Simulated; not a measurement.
## Geometry relaxation of Ru (part 2 of 2)

Continued. System: Ru (slab, 3 atoms in the cell). Method: DFT PBE, scalar-relativistic, plane waves, PAW, no spin polarisation; cutoff 420 eV, 12×12×1 k-mesh, Gaussian smearing of 0.1 eV. The structure derives from an entry of the Crystallography Open Database. The input holds or restrains some coordinates.

Geometry of the input (Å; fractional positions):
```
2.7200  0.0000  0.0000
-1.3600  2.3556  0.0000
0.0000  0.0000  21.2968
Ru 0.3333  0.6667  0.3991
Ru 0.6667  0.3333  0.5000
Ru 0.3333  0.6667  0.6009
```

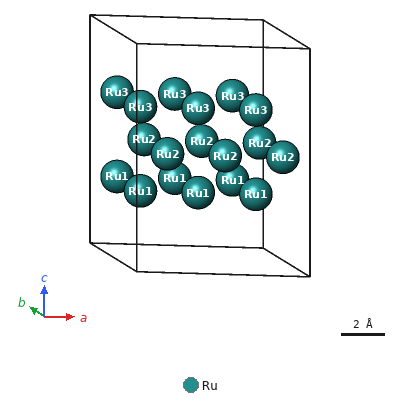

**Figure 1.** The geometry at step 2 of the log (spheres-only view of the 3 × 2 repeat of the cell, with the vacuum cut short, seen slightly off an axis; atoms are numbered from 1 in the order of the input).

### Output, continued
```
SCF iter   1: F=—  HF=-17634.065000 eV  |F-HF|=—  |Δ(HF+E_count)|=         —  Δρ=3.30e-3  dr2=6.80e-2  ethr=1.67e-3  p=0.001 e·Å  D=9.44e-4 V/Å  ΔV_dip=-0.02 eV  dr2_dipole=1.54e-2  V_vac-E_F(+/−)=4.93/4.95 eV  ⟨swp⟩=2.3  Hψ=977  notcnv=0  defer=8
efield: sawtooth ramp at fractional position 0.9500 (handed on by an earlier solve), width 0.1000; the density the first Hamiltonian is built on has a dipole p = 0.001 e·Å; the dipole correction subtracts the counter field D = 9.44e-4 V/Å, which shifts the + side's vacuum level by -0.02 eV against the − side's; the planar-averaged density in the ramp window peaks in size at 1.9e-6 e/Å³
preconditioner: auto → LDOS  [metal: Δε(μ)=0.095 eV  Ē_g=4.517 eV  σ=0.100 eV  W_gap=0.45  n_scr=14 (ndim 8)  ℏωp=15.6 eV  f_vac=0.625  D(μ)=2.34/eV (n_scr^D=10)  β→1.0]
SCF iter   2: F=—  HF=-17634.065033 eV  |F-HF|=—  |Δ(HF+E_count)|=   3.34e-5  Δρ=3.66e-3  dr2=7.13e-2  ethr=1.42e-4  p=0.001 e·Å  D=1.51e-3 V/Å  ΔV_dip=-0.03 eV  dr2_dipole=1.36e-2  V_vac-E_F(+/−)=4.91/4.95 eV  ⟨swp⟩=2.0  Hψ=819  notcnv=0  defer=8
SCF iter   3: F=—  HF=-17634.063184 eV  |F-HF|=—  |Δ(HF+E_count)|=   1.85e-3  Δρ=1.41e-3  dr2=1.11e-2  ethr=1.42e-4  p=0.000 e·Å  D=3.92e-4 V/Å  ΔV_dip=-0.01 eV  dr2_dipole=2.28e-3  V_vac-E_F(+/−)=4.94/4.94 eV  ⟨swp⟩=1.6  Hψ=596  notcnv=0  defer=8
SCF iter   4: F=—  HF=-17634.062679 eV  |F-HF|=—  |Δ(HF+E_count)|=   5.05e-4  Δρ=2.95e-4  dr2=2.82e-4  ethr=2.31e-5  p=0.000 e·Å  D=6.35e-4 V/Å  ΔV_dip=-0.01 eV  dr2_dipole=3.66e-5  V_vac-E_F(+/−)=4.93/4.94 eV  ⟨swp⟩=1.8  Hψ=706  notcnv=0  defer=8
SCF iter   5: F=—  HF=-17634.062631 eV  |F-HF|=—  |Δ(HF+E_count)|=   4.81e-5  Δρ=6.99e-5  dr2=4.88e-5  ethr=5.87e-7  p=0.000 e·Å  D=5.47e-4 V/Å  ΔV_dip=-0.01 eV  dr2_dipole=1.46e-5  V_vac-E_F(+/−)=4.93/4.94 eV  ⟨swp⟩=2.3  Hψ=870  notcnv=0  defer=8
SCF iter   6: F=-17634.062631 eV  HF=-17634.062634 eV  |F-HF|=2.51e-6  |Δ(HF+E_count)|=   2.91e-6  Δρ=2.33e-5  dr2=2.50e-6  ethr=2.66e-8  p=0.000 e·Å  D=4.67e-4 V/Å  ΔV_dip=-0.01 eV  dr2_dipole=1.17e-6  V_vac-E_F(+/−)=4.93/4.94 eV  ⟨swp⟩=9.6  Hψ=2691  notcnv=0
SCF 3 converged in 6 iterations: F = -17634.062631 eV  dr2 = 2.50e-6
relax step   3: F+E_penalty+E_count = -17634.06263102 eV  Δ(F+E_penalty+E_count) = -8.450e-3 eV  max|allowed force component| = 6.717e-2 eV/Å  Δτ_max = 0.0423 Å  (6 SCF iters, dr2 threshold 1.28e-5 eV, accepted)
SCF iter   1: F=—  HF=-17634.062774 eV  |F-HF|=—  |Δ(HF+E_count)|=         —  Δρ=1.83e-4  dr2=2.06e-4  ethr=6.83e-6  p=0.000 e·Å  D=4.67e-4 V/Å  ΔV_dip=-0.01 eV  dr2_dipole=7.28e-5  V_vac-E_F(+/−)=4.93/4.94 eV  ⟨swp⟩=1.9  Hψ=921  notcnv=0
efield: sawtooth ramp at fractional position 0.9500 (handed on by an earlier solve), width 0.1000; the density the first Hamiltonian is built on has a dipole p = 0.000 e·Å; the dipole correction subtracts the counter field D = 4.67e-4 V/Å, which shifts the + side's vacuum level by -0.01 eV against the − side's; the planar-averaged density in the ramp window peaks in size at 2.3e-6 e/Å³
preconditioner: auto → LDOS  [metal: Δε(μ)=0.093 eV  Ē_g=4.514 eV  σ=0.100 eV  W_gap=0.43  n_scr=14 (ndim 8)  ℏωp=15.6 eV  f_vac=0.625  D(μ)=2.25/eV (n_scr^D=10)  β→1.0]
SCF iter   2: F=—  HF=-17634.062766 eV  |F-HF|=—  |Δ(HF+E_count)|=   8.66e-6  Δρ=1.13e-4  dr2=5.73e-5  ethr=4.29e-7  p=0.000 e·Å  D=1.90e-4 V/Å  ΔV_dip=-0.00 eV  dr2_dipole=9.97e-6  V_vac-E_F(+/−)=4.94/4.94 eV  ⟨swp⟩=2.1  Hψ=887  notcnv=0
SCF iter   3: F=—  HF=-17634.062759 eV  |F-HF|=—  |Δ(HF+E_count)|=   6.52e-6  Δρ=5.87e-5  dr2=1.15e-5  ethr=1.19e-7  p=0.000 e·Å  D=1.74e-4 V/Å  ΔV_dip=-0.00 eV  dr2_dipole=2.08e-6  V_vac-E_F(+/−)=4.94/4.94 eV  ⟨swp⟩=2.0  Hψ=775  notcnv=0
SCF iter   4: F=—  HF=-17634.062758 eV  |F-HF|=—  |Δ(HF+E_count)|=   1.05e-6  Δρ=1.29e-5  dr2=2.76e-6  ethr=2.39e-8  p=0.000 e·Å  D=1.20e-4 V/Å  ΔV_dip=-0.00 eV  dr2_dipole=1.03e-6  V_vac-E_F(+/−)=4.94/4.94 eV  ⟨swp⟩=2.1  Hψ=786  notcnv=0
SCF iter   5: F=—  HF=-17634.062758 eV  |F-HF|=—  |Δ(HF+E_count)|=   1.41e-8  Δρ=5.76e-6  dr2=1.81e-7  ethr=5.74e-9  p=0.000 e·Å  D=8.45e-5 V/Å  ΔV_dip=-0.00 eV  dr2_dipole=7.02e-9  V_vac-E_F(+/−)=4.94/4.94 eV  ⟨swp⟩=1.8  Hψ=680  notcnv=0
SCF iter   6: F=-17634.062758 eV  HF=-17634.062758 eV  |F-HF|=1.12e-7  |Δ(HF+E_count)|=   4.03e-9  Δρ=4.02e-6  dr2=9.80e-8  ethr=2.08e-10  p=0.000 e·Å  D=4.29e-5 V/Å  ΔV_dip=-0.00 eV  dr2_dipole=4.14e-8  V_vac-E_F(+/−)=4.94/4.94 eV  ⟨swp⟩=7.9  Hψ=2444  notcnv=0
SCF 4 converged in 6 iterations: F = -17634.062758 eV  dr2 = 9.80e-8
relax step   4: F+E_penalty+E_count = -17634.06275810 eV  Δ(F+E_penalty+E_count) = -1.271e-4 eV  max|allowed force component| = 6.396e-4 eV/Å  Δτ_max = 0.0024 Å  (6 SCF iters, accepted)
SCF converged after 6 iterations
Free energy (F): -17634.062758 eV
Harris-Foulkes:  -17634.062758 eV  (|F-HF|=1.12e-7)
Internal energy: -17634.051500 eV  (E = F + TS)
E sigma→0 (E₀):  -17634.057129 eV
Entropy (-TS):   -0.011258 eV (-3.753 meV/atom)
Fermi energy:    3.674557 eV
Dipole field:    D = -0.000288 V/Å  (p = -0.000217 e·Å, saw-weighted, corrected)
Work function:   Φ+ = 4.9429 eV   Φ− = 4.9367 eV
Levels:          The Fermi level and band energies are counted from a zero that moves with the ramp; work functions are not
--- Per-component energies (eV) ---
  E_band       = -1109.340752
  E_kinetic    = 1538.944825
  E_local      = -63306.145858  (includes V_loc(G=0)·N_el)
  E_nonlocal   = 1030.964272
  E_hartree    = 30503.153561
  E_xc         = -568.533213
  E_vxc        = -713.344507  (∫ρ·V_xc dr)
  E_paw        = -10382.810903  (= ΣΔE_a)
  E_vpaw       = -666.076929  (= ΣTr[D̂ρ^β])
  E_aug_tail   = -0.000549  (compensation charges beyond the density's cutoff)
  E_efield     = 0.000000  (sawtooth field / dipole correction)
  E_vefield    = -0.001052  (∫n·V_field dr)
  E_ewald      = 23550.376365
  E_smearing   = -0.011258  (= −TS)
  E_closure    = -0.000000  (closes the sum)
  Σ components = -17634.062758   (vs F -17634.062758, Δ=0.00e0)
--- Forces (eV/Å), atoms counted from 1 ---
  atom   1  Ru     0.00000000     0.00000000     0.00088763
  atom   2  Ru     0.00000000     0.00000000    -0.00063957
  atom   3  Ru     0.00000000     0.00000000    -0.00007781
  max |Σ_I F_I| component: 1.70e-4 eV/Å
--- Band table (eV; the first three rows and the last of 19) ---
  k-point 0: bands = ["-69.8314", "-69.2047", "-69.1909", "-40.0876", "-39.4193", "-39.4193", "-39.2428", "-38.9758", "-38.7851", "-38.7851", "-38.7752", "-38.7752", "-3.7070", "-2.4311", "-2.0116", "0.5992", "0.5992", "1.0409", "1.0409", "1.1918", "1.3258", "1.7002", "1.7002", "2.8400", "2.8400", "3.2518", "4.1869", "4.1869", "4.7144"]
  k-point 1: bands = ["-69.8240", "-69.1981", "-69.1851", "-40.0729", "-39.4892", "-39.4317", "-39.2144", "-38.9892", "-38.8232", "-38.8218", "-38.7964", "-38.7854", "-3.4628", "-2.2315", "-1.7684", "0.3849", "0.6396", "0.7836", "1.1309", "1.1448", "1.4687", "1.6731", "1.8886", "2.6978", "2.7954", "2.9305", "3.6836", "4.1477", "4.6904"]
  k-point 2: bands = ["-69.8038", "-69.1801", "-69.1693", "-40.0334", "-39.6454", "-39.4656", "-39.1715", "-39.0420", "-38.9525", "-38.9043", "-38.8273", "-38.8132", "-2.8259", "-1.7672", "-1.2094", "-0.0182", "0.0654", "0.8399", "1.3022", "1.3139", "1.4125", "1.7579", "2.0525", "2.4274", "2.6508", "2.8525", "3.5806", "4.0589", "4.8908"]
  k-point 18: bands = ["-69.7062", "-69.0933", "-69.0931", "-40.0015", "-39.9384", "-39.8661", "-39.2762", "-39.2735", "-39.2322", "-39.1313", "-39.1281", "-39.0283", "-1.6569", "-1.0004", "-0.5997", "-0.5120", "-0.4215", "1.0547", "1.3877", "1.4185", "1.4424", "1.4489", "2.5636", "4.0898", "4.1080", "4.1906", "4.7493", "11.0777", "11.1616"]
--- Relaxed structure (4 steps of the walk, 4 accepted, 0 SCFs on fresh bases) ---
  F+E_penalty+E_count = -17634.06275810 eV   max|allowed force component| = 6.396e-4 eV/Å
  atoms:
    - { symbol: Ru, position: [0.33333333333333337, 0.6666666666666667, 0.39912156640000007] }
    - { symbol: Ru, position: [0.6666666666666666, 0.33333333333333337, 0.49643271738087885] }
    - { symbol: Ru, position: [0.33333333333333337, 0.6666666666666667, 0.5937407863189674] }
```

### Trajectory as extended XYZ (Å, eV, eV/Å), 4 frames, from step=1 to step=4
```
3
Lattice="2.7200 0.0000 0.0000 -1.3600 2.3556 0.0000 0.0000 0.0000 21.2968" Properties=species:S:1:pos:R:3:forces:R:3 step=1 energy=-17633.98899
Ru    0.0000    1.5704    8.5000    0.0000   0.0000   0.9300
Ru    1.3600    0.7852   10.6484    0.0000   0.0000  -0.0001
Ru    0.0000    1.5704   12.7968    0.0000   0.0000  -0.9303
3
Lattice="2.7200 0.0000 0.0000 -1.3600 2.3556 0.0000 0.0000 0.0000 21.2968" Properties=species:S:1:pos:R:3:forces:R:3 step=2 energy=-17634.05418
Ru    0.0000    1.5704    8.5000    0.0000   0.0000  -0.1818
Ru    1.3600    0.7852   10.5629    0.0000   0.0000  -0.2719
Ru    0.0000    1.5704   12.6006    0.0000   0.0000   0.4521
3
Lattice="2.7200 0.0000 0.0000 -1.3600 2.3556 0.0000 0.0000 0.0000 21.2968" Properties=species:S:1:pos:R:3:forces:R:3 step=3 energy=-17634.06263
Ru    0.0000    1.5704    8.5000    0.0000   0.0000   0.0207
Ru    1.3600    0.7852   10.5748    0.0000   0.0000  -0.0672
Ru    0.0000    1.5704   12.6429    0.0000   0.0000   0.0466
3
Lattice="2.7200 0.0000 0.0000 -1.3600 2.3556 0.0000 0.0000 0.0000 21.2968" Properties=species:S:1:pos:R:3:forces:R:3 step=4 energy=-17634.06276
Ru    0.0000    1.5704    8.5000    0.0000   0.0000   0.0009
Ru    1.3600    0.7852   10.5724    0.0000   0.0000  -0.0006
Ru    0.0000    1.5704   12.6448    0.0000   0.0000  -0.0001
```

### Key numbers

```csv
quantity,value
outcome,converged under the restraints of the input
electrons treated,48
free energy,−17634.0628 eV
"work function, top face",4.94 eV
"work function, bottom face",4.94 eV
Fermi energy,3.675 eV
gap on the k-point mesh,none (metallic)
final volume,136.46 Å³
work function (upper face),4.94 eV
"largest force (length of the vector) at the end, held atoms and coordinates included",0.001 eV/Å
hardware,"1 thread of Arm Neoverse V2, 24 GiB of memory available, shared host"
wall time,23 s
peak memory,0.35 GiB
```
